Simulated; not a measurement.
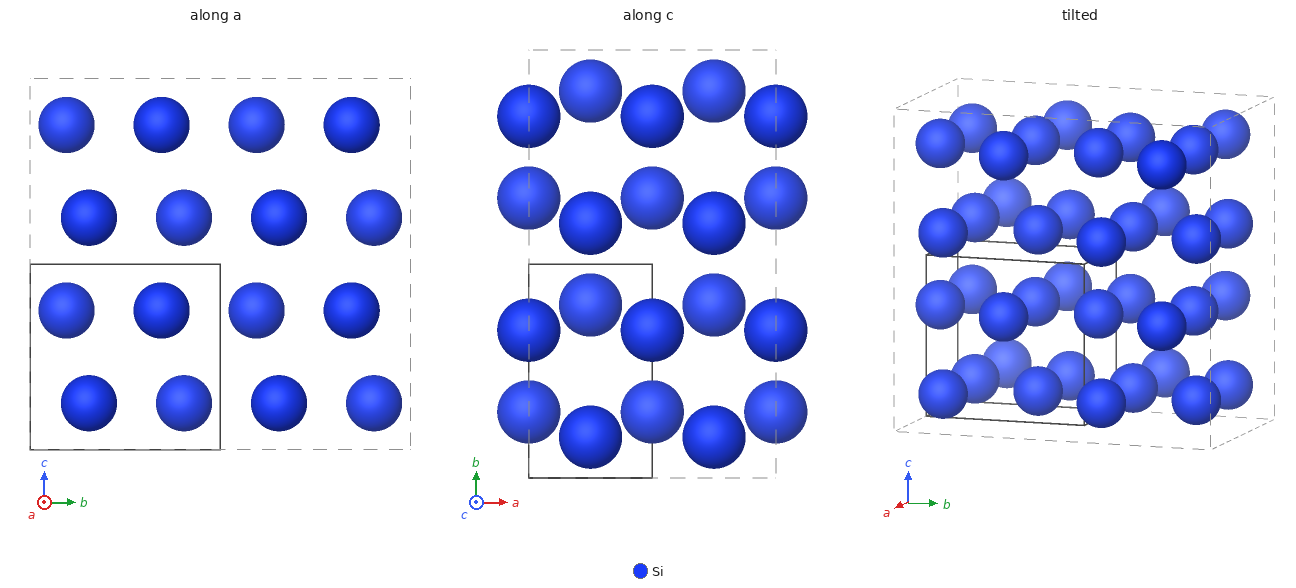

Spheres-only model, viewed along the a axis, along the c axis and slightly off an axis. One conventional unit cell is drawn solid; the view covers 2×2×2 cells. Cell: a = 2.666 Å, b = 4.617 Å, c = 4.506 Å, α = 90.00°, β = 90.00°, γ = 90.00°.

What is this?

The element is silicon. Symmetry: Cmcm (No. 63), base-centred orthorhombic lattice. The cell holds four atoms. Si is coordinated by twelve Si in a distorted anticuboctahedral arrangement at about 2.7 to 2.9 Å.

The initial geometry was a structure listed in the Materials Project. The cell was then strained or its atoms displaced on purpose. It went into a calculation with the program.

Run time: the LDA single point behind this took 27 s of wall time on one thread of Intel Xeon at 2.5 GHz (Skylake/Cascade Lake). Shared host; development build.
